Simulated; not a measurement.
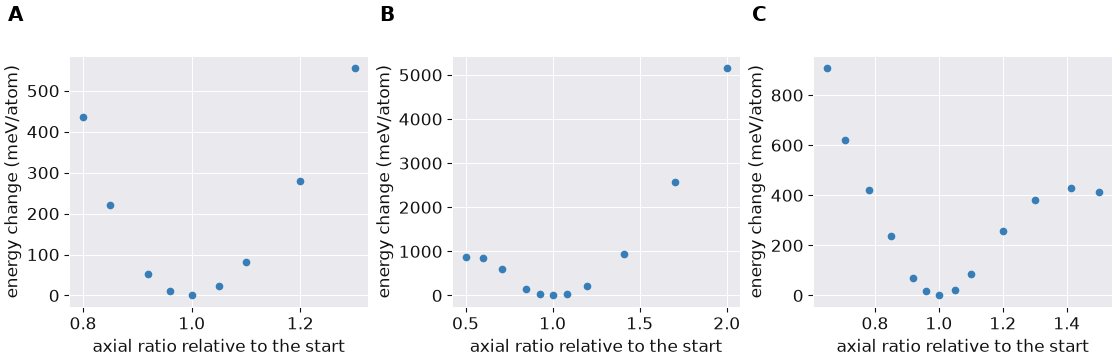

Each panel shows the energy change against relative axial ratio for one of these solids: AlN, P6_3mc (No. 186), 10.4 Å³/atom, path axial; Mo, Im-3m (No. 229), 15.5 Å³/atom, path tetragonal; Pt, Fm-3m (No. 225), 15.0 Å³/atom, path trigonal.

How it was computed, with an electronic-structure code: deformation of a crystal at fixed volume, lengths along the axis scaled against those across it, fractional coordinates fixed, by plane-wave density functional theory with PAW datasets, free energies less that of the undisturbed cell, pressure positive in compression; scalar-relativistic. Level: PBE, no spin polarisation.

Match the panels to the solids.

A is AlN (energy change from 0 meV/atom to 557 meV/atom); B is Pt (energy change from 0 meV/atom to 5168 meV/atom); C is Mo (energy change from 0 meV/atom to 910 meV/atom).

For AlN, limits of the calculation: reference crystal is not relaxed; the atomic fractions, and in a volume scan the shape, are frozen while scaling, which makes layered, chain and framework solids too stiff.

For Mo, limits of the calculation: reference crystal is not relaxed.

For Pt, limits of the calculation: reference crystal is not relaxed.

Cost: 31 of the runs behind this (PBE single point) needed 2.1 to 47 s of wall time each (median 3.8 s), on one thread of various AMD EPYC, Arm Neoverse and Intel Xeon processors. Launch command: `dft run input.yaml --threads 1 --pin off --max-ram 2560MiB --backend cpu --events-out ev --progress --plain --runs-dir out`. The hosts were shared, so the times are rough. The program was a development build.
